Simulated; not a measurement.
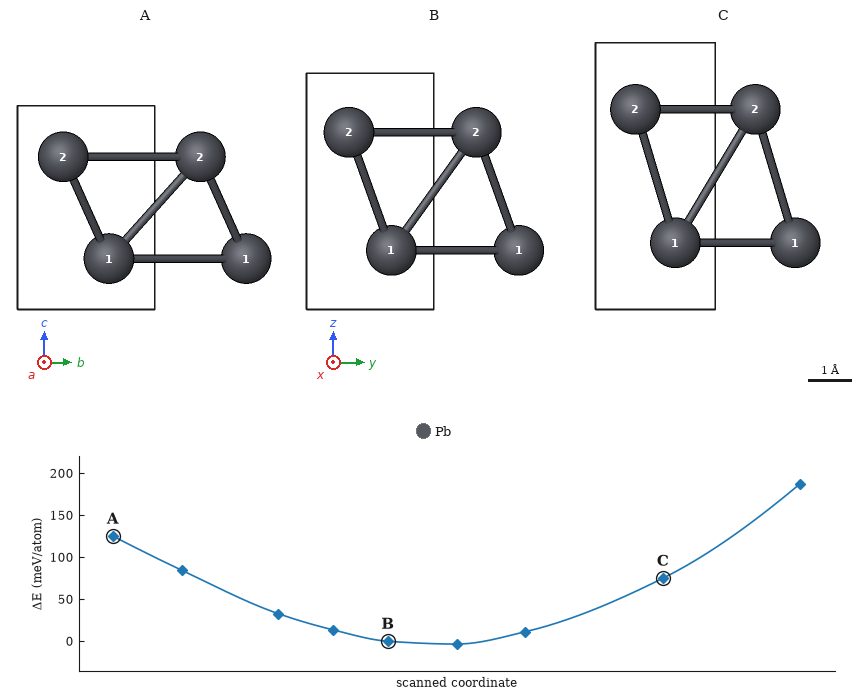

Frames of a one-coordinate scan of a crystal of Pb (P6_3/mmc). x, y and z are the Cartesian axes of the input. A ball-and-stick model of the cell of the calculation, repeated 2 × 2 × 1 with one cell outlined, seen along the a axis.

The calculation used an electronic-structure code, DFT PBE+D3(BJ), scalar-relativistic, plane waves, PAW. (plane-wave cutoff 420 eV; k-point mesh 18 × 18 × 10; occupations gaussian; smearing width 0.15 eV; no spin polarisation). Energies (free energies at the smearing named) are counted from the cell as listed in its source, which wasn't relaxed.

Question: What is being scanned?

Answer: The ratio of the cell's length along z to its lengths across, counted as 1 for the reference, is changed at fixed volume (a c/a path), with the atoms kept at their fractional coordinates. In the frames the relative ratio is 0.80 (A), 1.00 (B), 1.20 (C). Of the computed points the lowest is at the relative ratio 1.05, −3.3 meV/atom. At the ends of the scan the energy is 125.2 meV/atom (0.80) and 187.8 meV/atom (1.30). The unrelaxed reference is under a pressure of 1.7 GPa. The distortion keeps the space group P6_3/mmc. At the relative ratio 1.30 the cell of the drawing goes a 3.480 → 3.189 Å, b 3.480 → 3.189 Å, c 5.590 → 6.658 Å.

Run times: 9 of the runs behind this (PBE+D3(BJ) single point; inputs of 2 atoms) took 12 to 13 s of wall time each (median 12 s), on one thread (processor not recorded). Launch command: `dft run input.yaml --threads 1 --pin off --max-ram 1228MiB --backend cpu --events-out ev --progress --plain --runs-dir out`. The program was a development build.
